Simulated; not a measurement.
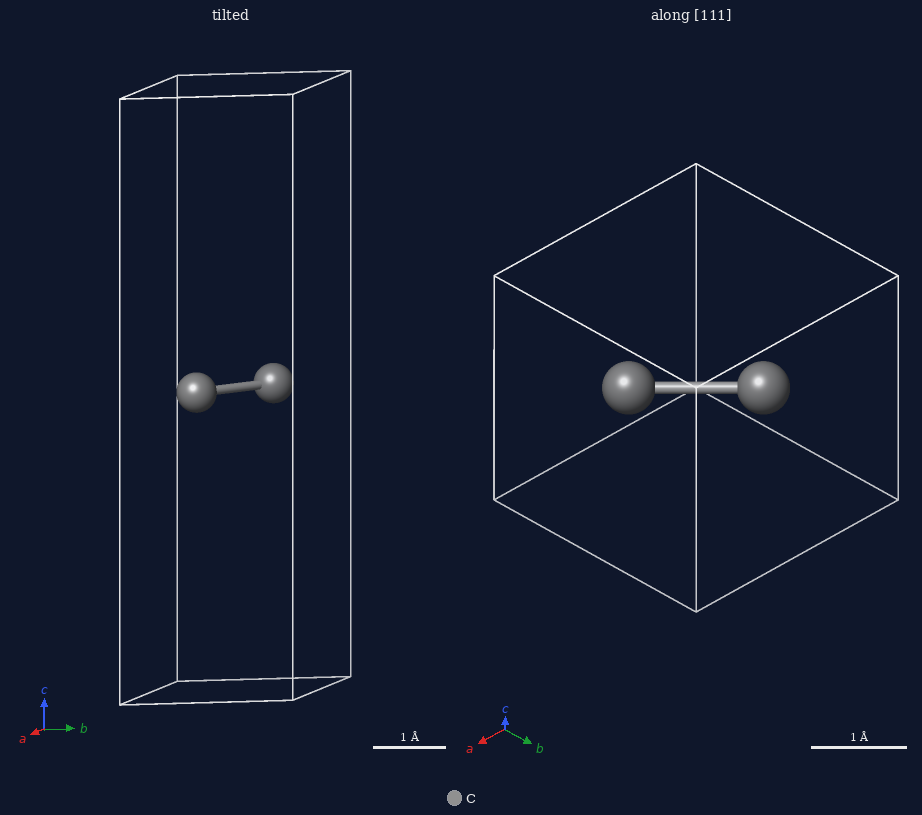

View slightly off an axis and along [111], drawn as a ball-and-stick model. Lines trace the edges of the simulation cell.

- The element is carbon.
- The cell holds two atoms.
- C bonds to three C in a trigonal planar arrangement at about 1.4 Å.
- The contacts within bonding distance build C layers parallel to (001).

Its origin is a structure listed in the Materials Project. Earlier steps of the study may have refined or changed the cell and positions. It was the input of a calculation with the program.

Time and hardware: a run of the r2SCAN single point behind this took 0.79 s of wall time on 2 threads of Intel Xeon 6975P-C (Granite Rapids). Shared host; development build.
